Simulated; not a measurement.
Start from this file.

```xyz
12
Lattice="5.0017 0.0000 0.0000 0.0000 8.2914 0.0000 -2.4251 0.0000 4.4628" Properties=species:S:1:pos:R:3 pbc="T T T"
Si    0.0711    6.7359    2.9966
Si    2.5512    2.5902    1.4683
Si    0.0711    1.5556    2.9966
Si    2.5512    5.7012    1.4683
O     0.5245    6.1691    4.4387
O     1.3034    1.7035    1.9695
O     2.1282    4.1457    1.4696
O    -1.1946    2.3938    2.4581
O    -0.3362    0.0000    3.1079
O    -1.1946    5.8976    2.4581
O     0.5245    2.1223    4.4387
O     1.3034    6.5879    1.9695
```

Question: Give a crystallographic description of this input.

Answer: The stoichiometry is SiO2. Space group Pm (No. 6), lattice primitive monoclinic. In the cell are 4 Si, 8 O, which makes 4 formula units. The polyhedra are SiO4 tetrahedra; they share corners. Si is surrounded by four O in a tetrahedral arrangement at 1.61 Å. O is coordinated by two Si in a bent arrangement at 1.61 Å. The bonds build a three-dimensional framework.

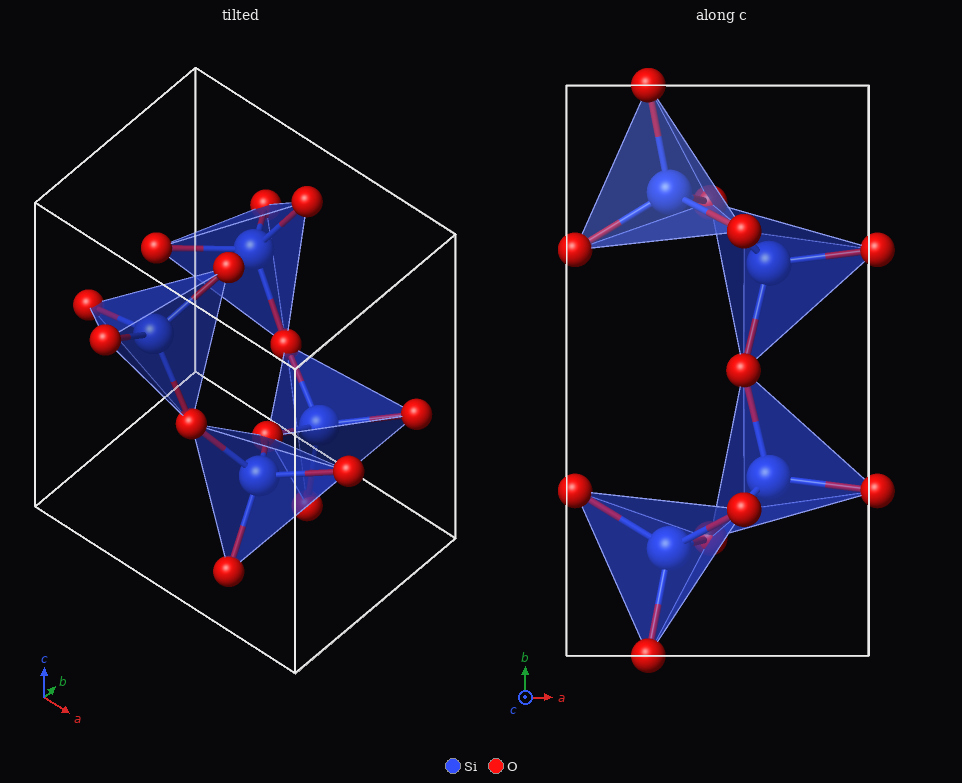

Polyhedral drawing of the structure, looking slightly off an axis and along the c axis. The parallelepiped is the conventional unit cell. Colours: silicon blue, oxygen red.

Its origin is a structure listed in the Materials Project. Later steps of the study changed the cell or its atoms. The atoms were relaxed in a fixed cell with DFT r2SCAN, scalar-relativistic, plane waves, PAW.

Run time: the r2SCAN relaxation behind this (12 atoms in its input) needed 2.9 min (wall time) on 2 threads of Intel Xeon Platinum 8375C (Ice Lake), with a peak memory of 1.1 GiB. Command: `dft run input.yaml --threads 2 --pin off --max-ram 5120MiB --backend cpu --events-out ev --progress --plain --runs-dir out`. The host was shared, and the program was a development build.
